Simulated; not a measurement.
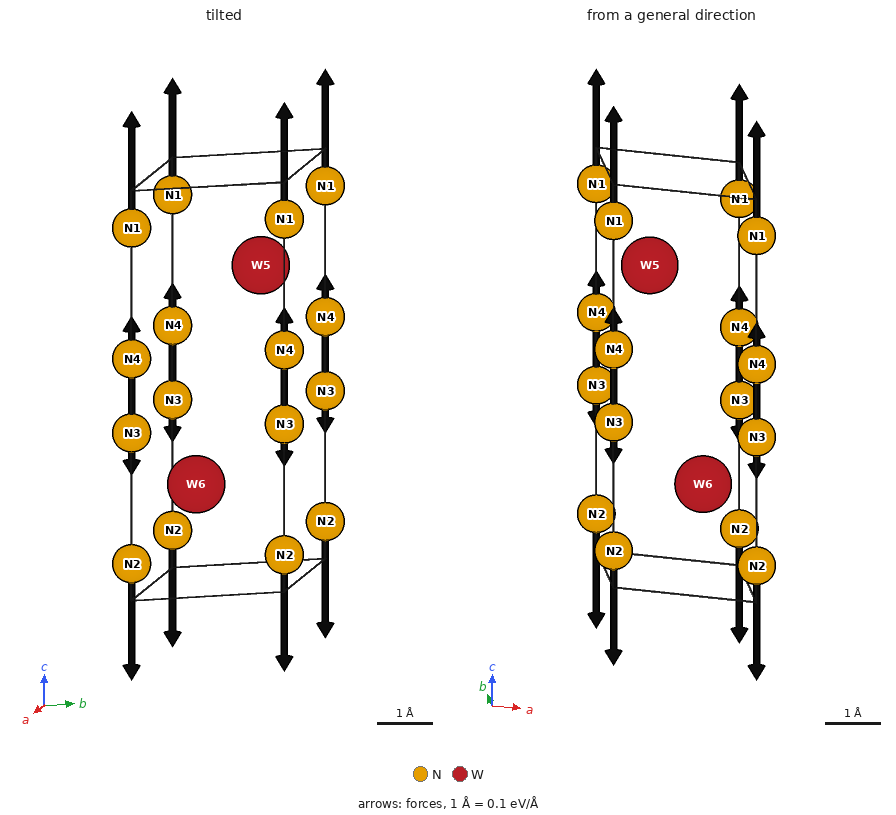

The image is a spheres-only drawing of a crystal, viewed slightly off an axis and from a general direction. The lines enclose the simulation cell; boundary atoms appear with their images. The arrows are the computed forces on the atoms.

System: WN₂. All computed values are from the program, DFT PBE, spin-orbit coupling, plane waves, PAW. Settings: a basis cut at 420 eV, 8×8×4 k-mesh, Gaussian smearing of 0.05 eV, no moments seeded, so the run stays non-magnetic, spinor wavefunctions.

### Would an optimiser stop at this geometry?

No. The atoms still feel forces of up to about 0.19 eV/Å, above a usual threshold of 0.01 to 0.03 eV/Å.

### Identify the atom with the maximum force.

All N atoms, about 0.19 eV/Å.

Origin of the cell: a structure listed in the Materials Project. Earlier steps of the study may have refined or changed the cell and positions. A calculation with the program used it as input.

Run time: the PBE single point with spin-orbit coupling behind this (6 atoms in its input) needed 28 s of wall time on 8 threads of Intel Xeon Platinum 8488C (Sapphire Rapids), with a peak memory of 1.1 GiB. The host was shared, so the time is rough. The program was a development build.
